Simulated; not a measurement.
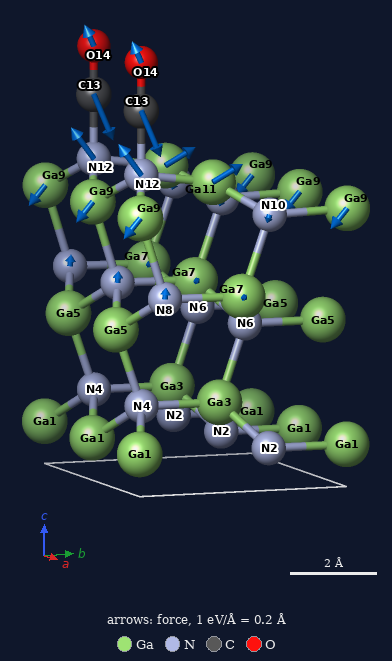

Starting geometry of a slab of composition Ga₆CN₆O (cut from the P6_3mc phase) with the computed forces as blue arrows. Style: ball-and-stick. Shown: the 2 × 1 repeat of the cell, outlined in the plane, without the vacuum, slightly off an axis.

Case: CO put at a top N site. The slab is the (1 0 0) face of GaN with CO on it. 6 atoms are held fixed.

Level of theory: DFT PBEsol, scalar-relativistic, plane waves, PAW.

Input file:
```yaml
crystal:
  lattice:
    - [3.1825784895, 0.0, 0.0]
    - [0.0, 5.1854260771, 0.0]
    - [0.0, 0.0, 26.5811189168]
  atoms:
    - { symbol: Ga, position: [0.0, 0.000805893, 0.3197758539] }
    - { symbol: "N", position: [0.0, 0.624194107, 0.3197758539] }
    - { symbol: Ga, position: [0.5, 0.500805893, 0.3543391572] }
    - { symbol: "N", position: [0.5, 0.124194107, 0.3543391572] }
    - { symbol: Ga, position: [0.5, 0.000805893, 0.4234657637] }
    - { symbol: "N", position: [0.5, 0.624194107, 0.4234657637] }
    - { symbol: Ga, position: [0.0, 0.4984750074, 0.4559036812] }
    - { symbol: "N", position: [0.0, 0.1231761895, 0.4568776148] }
    - { symbol: Ga, position: [0.0, 0.0041526098, 0.5299466589] }
    - { symbol: "N", position: [0.0, 0.6291486225, 0.5276320911] }
    - { symbol: Ga, position: [0.5, 0.4697273512, 0.5506572354] }
    - { symbol: "N", position: [0.5, 0.1235442761, 0.5599901978] }
    - { symbol: C, position: [0.5, 0.1235442761, 0.6171736446] }
    - { symbol: O, position: [0.5, 0.1235442761, 0.6604374367] }
basis:
  ecutwfc: 420
kpoints:
  mp_grid: { grid: [8, 5, 1] }
hamiltonian:
  xc: pbesol
scf:
  occupations: { method: gaussian, width: 0.05 }
output:
  forces: true
  eigenvalues: true
  write_density: true
  write_potential: true
  elf: true
  volumetric_format: npy
relax:
  adjacent_minimum: "off"
  f_tol: 0.03
  max_steps: 70
  constraints: [{ sites: [0, 1, 2, 3, 4, 5] }]
efield:
  axis: 3
  dipole_correction: true
  ramp_width: 0.04
```

Launched with:
```bash
dft run input.yaml --threads 2 --pin off --max-ram 5120MiB --backend cpu --events-out ev --progress --plain --runs-dir out
```

**What follows when this structure is relaxed?**

It isn't relaxed: the largest force vector, on C13, is 6.10 eV/Å. The final displacements follow the starting forces only in part (cosine between the two patterns 0.63). The largest move is that of Ga11, 0.73 Å at 53° to the normal (+c side). By element the largest moves are Ga 0.73 Å, C 0.64 Å, N 0.51 Å, O 0.45 Å. The cell doesn't change. Among the contacts that change: Ga11–N12 3.399 → 2.349 Å, Ga11–N12 (another image) 1.812 → 2.837 Å, Ga7–N10 2.023 → 1.919 Å, N8–Ga9 2.038 → 1.937 Å. New near contacts form, among them: Ga11–N12 (another periodic image) (3.40 → 2.35 Å). Near contacts open, among them: Ga11–N12 (1.81 → 2.84 Å). Among the angles between lasting bonds that change: N12–C13–O14 180.0° → 124.5°, Ga7–N10–Ga11 99.1° → 119.4°, Ga9–N10–Ga11 115.2° → 97.0°. The energy falls by 4.038 eV per cell of the calculation in 12 geometry steps. Largest force component left free by the constraints: 5.6 eV/Å at the start, 0.024 eV/Å at the end.

Limits of the set-up: the periodic images lie only 3.2 Å apart, so the values are limited by the cell's size.

Time and hardware: the PBEsol relaxation behind this (14 atoms in its input) took 2.7 min of wall time on 2 threads of AMD EPYC 9R45 (Zen 5), with a peak memory of 0.96 GiB. The host was shared, so the time is rough. The program was a development build.
